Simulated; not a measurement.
**ZrO2: one change and its effect**

System: ZrO2 (P4₂/nmc, 6 atoms in the cell).
Method of run A: DFT PBE, scalar-relativistic, plane waves, PAW, no spin polarisation.

The structure derives from a Materials Project entry. Text and figures count atoms from 1; the logs count them from 0 in places.

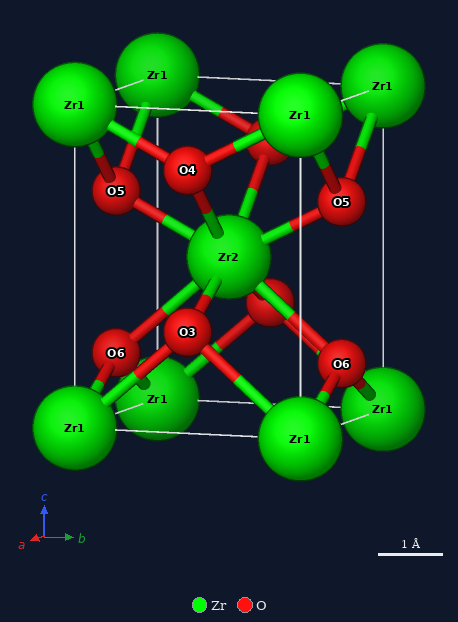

The structure as given in the input (ball-and-stick view of the cell of the calculation, seen slightly off an axis; atoms are numbered from 1 in the order of the input).

### The input, run A
```yaml
crystal:
  lattice:
    - [3.7839455228, 0.0, 0.0]
    - [0.0, 3.7839455228, 0.0]
    - [0.0, 0.0, 5.1398120286]
  atoms:
    - { symbol: Zr, position: [0.0, 0.0, 0.0] }
    - { symbol: Zr, position: [0.5, 0.5, 0.5] }
    - { symbol: O, position: [0.0, 0.5, 0.3128449292] }
    - { symbol: O, position: [0.0, 0.5, 0.8128449292] }
    - { symbol: O, position: [0.5, 0.0, 0.6871550708] }
    - { symbol: O, position: [0.5, 0.0, 0.1871550708] }
basis:
  ecutwfc: 420
kpoints:
  mp_grid: { grid: [6, 6, 4] }
hamiltonian:
  xc: pbe
scf:
  occupations: { method: gaussian, width: 0.02 }
output:
  forces: true
  stress: true
  eigenvalues: true
relax:
  adjacent_minimum: "off"
  f_tol: 0.008
  max_steps: 40
  cell: { stress_tol: 0.015, fix: [a, b, gamma] }
```

Command:
```bash
dft run input.yaml --threads 1 --pin off --max-ram 2560MiB --backend cpu --events-out ev --progress --plain --runs-dir out
```

Hardware: 1 thread of Arm Neoverse V1, 24 GiB of memory available, shared host.

### Output, shortened to warnings, some set-up lines, iterations and results (run A)
```
Basis set: ecut = 420 eV, 1465 PW (Γ), exchange–correlation on 54×54×72 points (8 copies of the dense FFT grid, shifted against one another)
Symmetry: 16 space group operations
k-points: 30 of 144
Initial density: superposition of atomic densities (neutral atoms: chi_scale 0, normalization atom), corrected by the library's trained network
[...]
SCF iter   1: F=—  HF=-10647.412626 eV  |F-HF|=—  |Δ(HF+E_count)|=         —  Δρ=2.86e-3  dr2=1.52e-3  ethr=1.77e-3  ⟨swp⟩=5.2  Hψ=3663  notcnv=0
SCF iter   2: F=—  HF=-10647.412575 eV  |F-HF|=—  |Δ(HF+E_count)|=   5.14e-5  Δρ=1.51e-3  dr2=4.67e-4  ethr=3.16e-6  ⟨swp⟩=2.0  Hψ=1959  notcnv=0  defer=48
SCF iter   3: F=—  HF=-10647.412932 eV  |F-HF|=—  |Δ(HF+E_count)|=   3.58e-4  Δρ=1.63e-4  dr2=1.42e-5  ethr=9.74e-7  ⟨swp⟩=2.9  Hψ=1629  notcnv=0  defer=48
SCF iter   4: F=—  HF=-10647.412996 eV  |F-HF|=—  |Δ(HF+E_count)|=   6.33e-5  Δρ=1.13e-4  dr2=9.18e-6  ethr=2.96e-8  ⟨swp⟩=2.0  Hψ=1329  notcnv=0  defer=48
SCF iter   5: F=—  HF=-10647.412995 eV  |F-HF|=—  |Δ(HF+E_count)|=   3.18e-7  Δρ=3.64e-5  dr2=7.66e-7  ethr=1.91e-8  ⟨swp⟩=2.0  Hψ=1318  notcnv=0  defer=48
[... 62 lines ...]
SCF iter   3: F=—  HF=-10647.423084 eV  |F-HF|=—  |Δ(HF+E_count)|=  2.91e-11  Δρ=9.71e-7  dr2=3.58e-10  ethr=6.32e-12  ⟨swp⟩=2.0  Hψ=1189  notcnv=0
SCF iter   4: F=—  HF=-10647.423084 eV  |F-HF|=—  |Δ(HF+E_count)|=  3.51e-10  Δρ=5.28e-7  dr2=1.03e-10  ethr=1.00e-12  ⟨swp⟩=2.4  Hψ=1243  notcnv=0
SCF iter   5: F=-10647.423084 eV  HF=-10647.423084 eV  |F-HF|=1.09e-11  |Δ(HF+E_count)|=  2.46e-10  Δρ=1.16e-7  dr2=2.69e-12  ethr=1.00e-12  ⟨swp⟩=4.1  Hψ=4327  notcnv=0
SCF 10 converged in 5 iterations: F = -10647.423084 eV  dr2 = 2.69e-12
relax step  10: F+E_penalty+E_count = -10647.42308355 eV  Δ(F+E_penalty+E_count) = -1.184e-5 eV  max|allowed force component| = 3.362e-5 eV/Å  Δτ_max = 0.0000 Å  P = -13.522 …
basis re-selected at this cell: Δ(F+E_penalty+E_count) = -1.184e-5 eV, ΔP = +0.000 GPa vs the last step (what re-selecting the basis moved, of the pressure what is left beyond the Pulay correction that the steps carried, after the strain that the cell walked since its last selection, with what the …
SCF converged after 5 iterations
Free energy (F): -10647.423084 eV
Harris-Foulkes:  -10647.423084 eV  (|F-HF|=1.09e-11)
Internal energy: -10647.423084 eV  (E = F + TS)
E sigma→0 (E₀):  -10647.423084 eV
Fermi energy:    11.597356 eV
--- Per-component energies (eV) ---
  E_band       = -215.696350
  E_kinetic    = 1360.460234
  E_local      = -2508.349850  (includes V_loc(G=0)·N_el)
  E_nonlocal   = 342.668482
  E_hartree    = 823.976103
  E_xc         = -619.680017
  E_vxc        = -759.854976  (∫ρ·V_xc dr)
  E_paw        = -6536.502134  (= ΣΔE_a)
  E_vpaw       = -298.582385  (= ΣTr[D̂ρ^β])
  E_aug_tail   = 0.009895  (compensation charges beyond the density's cutoff)
  E_ewald      = -3510.005796
  E_smearing   = -0.000000  (= −TS)
  E_closure    = -0.000000  (closes the sum)
  Σ components = -10647.423084   (vs F -10647.423084, Δ=0.00e0)
--- Forces (eV/Å), atoms counted from 1 ---
  atom   1  Zr     0.00000000     0.00000000    -0.00000000
  atom   2  Zr    -0.00000000     0.00000000     0.00000000
  atom   3  O      0.00000000     0.00000000    -0.00003362
  atom   4  O     -0.00000000     0.00000000    -0.00003362
  atom   5  O      0.00000000     0.00000000     0.00003362
  atom   6  O     -0.00000000     0.00000000     0.00003362
  max |Σ_I F_I| component: 8.33e-17 eV/Å
--- Stress (GPa, compression-positive) ---
      -20.284322       0.000000      -0.000000
        0.000000     -20.284322       0.000000
       -0.000000       0.000000       0.001543
  P = ⅓ Tr σ = -13.5224 GPa (-135.224 kbar)
--- Relaxed structure (7 steps of the walk, 7 accepted, 3 SCFs on fresh bases) ---
  F+E_penalty+E_count = -10647.42308355 eV   max|allowed force component| = 3.362e-5 eV/Å   (the final SCF, on the basis selected at the relaxed cell)
  cell:  # Å, volume = 74.5929 Å³
    - [3.7839455228, 0.0, 0.0]
    - [0.0, 3.7839455228, 0.0]
    - [0.0, 0.0, 5.209637933563813]
  atoms:
    - { symbol: Zr, position: [1.3617374437969195e-34, -7.820173664340502e-36, 2.812559853557714e-20] }
[...]
```

Run B used a changed input.

### The two runs side by side

| quantity | run A | run B |
| --- | --- | --- |
| outcome | converged | converged |
| free energy per atom (eV) | −1774.5705 | −1774.7915 |
| gap on the mesh (eV) | 3.21 | 3.11 |
| pressure (GPa) | −13.52 | −15.32 |
| volume per atom (Å³) | 12.43 | 12.29 |
| largest force (eV/Å) | 0.000 | 0.001 |
| SCF iterations | 52 | 30 |
| irreducible k-points | 30 | 30 |
| wall time (shared host) | 45 s | 30 s |

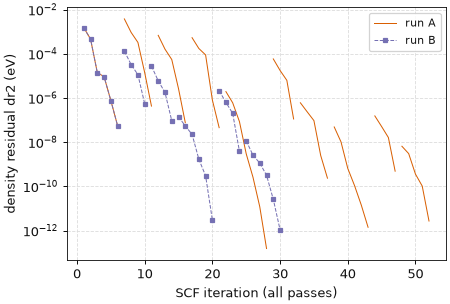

Convergence of the two runs: density residual dr2 against the SCF iteration. A break in a curve parts two SCF passes. Run A takes 52 iterations in all, and run B takes 30.

Which change of the input explains these differences?

The change (lines with − go, lines with + come):
```diff
+  dispersion: d3bjatm
```

The total energies belong to different models, so their difference says nothing on which is more stable or more accurate. The gap on the mesh goes from 3.21 to 3.11 eV. The pressure goes from −13.52 to −15.32 GPa. The volume per atom goes from 12.43 to 12.29 Å³. The dispersion correction adds attraction between all atoms, which pulls the cell inwards and lowers the pressure. The SCF takes 30 iterations over all geometry steps against 52. On the same kind of shared host run B took about 0.66 times as long.

### Output, shortened to warnings, some set-up lines, iterations and results (run B)
```
Basis set: ecut = 420 eV, 1465 PW (Γ), exchange–correlation on 54×54×72 points (8 copies of the dense FFT grid, shifted against one another)
Symmetry: 16 space group operations
k-points: 30 of 144
Initial density: superposition of atomic densities (neutral atoms: chi_scale 0, normalization atom), corrected by the library's trained network
[...]
SCF iter   1: F=—  HF=-10648.748117 eV  |F-HF|=—  |Δ(HF+E_count)|=         —  Δρ=2.86e-3  dr2=1.52e-3  ethr=1.77e-3  ⟨swp⟩=5.2  Hψ=3663  notcnv=0
SCF iter   2: F=—  HF=-10648.748065 eV  |F-HF|=—  |Δ(HF+E_count)|=   5.14e-5  Δρ=1.51e-3  dr2=4.67e-4  ethr=3.16e-6  ⟨swp⟩=2.0  Hψ=1959  notcnv=0  defer=48
SCF iter   3: F=—  HF=-10648.748423 eV  |F-HF|=—  |Δ(HF+E_count)|=   3.58e-4  Δρ=1.63e-4  dr2=1.42e-5  ethr=9.74e-7  ⟨swp⟩=2.9  Hψ=1629  notcnv=0  defer=48
SCF iter   4: F=—  HF=-10648.748486 eV  |F-HF|=—  |Δ(HF+E_count)|=   6.33e-5  Δρ=1.13e-4  dr2=9.18e-6  ethr=2.96e-8  ⟨swp⟩=2.0  Hψ=1329  notcnv=0  defer=48
SCF iter   5: F=—  HF=-10648.748486 eV  |F-HF|=—  |Δ(HF+E_count)|=   3.18e-7  Δρ=3.64e-5  dr2=7.66e-7  ethr=1.91e-8  ⟨swp⟩=2.0  Hψ=1318  notcnv=0  defer=48
[... 32 lines ...]
SCF iter   4: F=—  HF=-10648.748892 eV  |F-HF|=—  |Δ(HF+E_count)|=   1.98e-9  Δρ=6.94e-7  dr2=3.18e-10  ethr=2.35e-12  ⟨swp⟩=2.0  Hψ=1366  notcnv=0
SCF iter   5: F=—  HF=-10648.748892 eV  |F-HF|=—  |Δ(HF+E_count)|=  1.82e-12  Δρ=2.45e-7  dr2=2.57e-11  ethr=1.00e-12  ⟨swp⟩=2.0  Hψ=1254  notcnv=0
SCF iter   6: F=-10648.748892 eV  HF=-10648.748892 eV  |F-HF|=1.82e-12  |Δ(HF+E_count)|=  4.55e-11  Δρ=5.41e-8  dr2=1.07e-12  ethr=1.00e-12  ⟨swp⟩=4.0  Hψ=3865  notcnv=0
SCF 6 converged in 6 iterations: F = -10648.748892 eV  dr2 = 1.07e-12
relax step   6: F+E_penalty+E_count = -10648.74889250 eV  Δ(F+E_penalty+E_count) = -1.336e-4 eV  max|allowed force component| = 9.386e-4 eV/Å  Δτ_max = 0.0000 Å  P = -15.316 …
basis re-selected at this cell: Δ(F+E_penalty+E_count) = -1.336e-4 eV, ΔP = +0.002 GPa vs the last step (what re-selecting the basis moved, of the pressure what is left beyond the Pulay correction that the steps carried, after the strain that the cell walked since its last selection, with what the …
SCF converged after 6 iterations
Free energy (F): -10648.748892 eV
Harris-Foulkes:  -10648.748892 eV  (|F-HF|=1.82e-12)
Internal energy: -10648.748892 eV  (E = F + TS)
E sigma→0 (E₀):  -10648.748892 eV
Fermi energy:    11.797198 eV
--- Per-component energies (eV) ---
  E_band       = -207.210603
  E_kinetic    = 1361.524825
  E_local      = -2485.484781  (includes V_loc(G=0)·N_el)
  E_nonlocal   = 342.654474
  E_hartree    = 816.532638
  E_xc         = -620.007981
  E_vxc        = -760.310346  (∫ρ·V_xc dr)
  E_paw        = -6536.580035  (= ΣΔE_a)
  E_vpaw       = -298.669941  (= ΣTr[D̂ρ^β])
  E_aug_tail   = 0.009861  (compensation charges beyond the density's cutoff)
  E_ewald      = -3526.065197
  E_disp       = -1.332696  (pairwise vdW)
  E_smearing   = -0.000000  (= −TS)
  E_closure    = 0.000000  (closes the sum)
  Σ components = -10648.748892   (vs F -10648.748892, Δ=0.00e0)
--- Forces (eV/Å), atoms counted from 1 ---
  atom   1  Zr     0.00000000     0.00000000    -0.00000000
  atom   2  Zr    -0.00000000     0.00000000     0.00000000
  atom   3  O      0.00000000     0.00000000     0.00093860
  atom   4  O     -0.00000000     0.00000000     0.00093860
  atom   5  O      0.00000000     0.00000000    -0.00093860
  atom   6  O     -0.00000000     0.00000000    -0.00093860
  max |Σ_I F_I| component: 1.39e-17 eV/Å
--- Stress (GPa, compression-positive) ---
      -22.976712       0.000000      -0.000000
        0.000000     -22.976712       0.000000
       -0.000000       0.000000       0.005042
  P = ⅓ Tr σ = -15.3161 GPa (-153.161 kbar)
--- Relaxed structure (4 steps of the walk, 4 accepted, 2 SCFs on fresh bases) ---
  F+E_penalty+E_count = -10648.74889250 eV   max|allowed force component| = 9.386e-4 eV/Å   (the final SCF, on the basis selected at the relaxed cell)
  cell:  # Å, volume = 73.7552 Å³
    - [3.7839455228, 0.0, 0.0]
    - [0.0, 3.7839455228, 0.0]
    - [0.0, 0.0, 5.151137715340612]
  atoms:
    - { symbol: Zr, position: [9.046217840529478e-36, -1.2094760116458828e-36, -1.098656192795982e-22] }
[...]
```
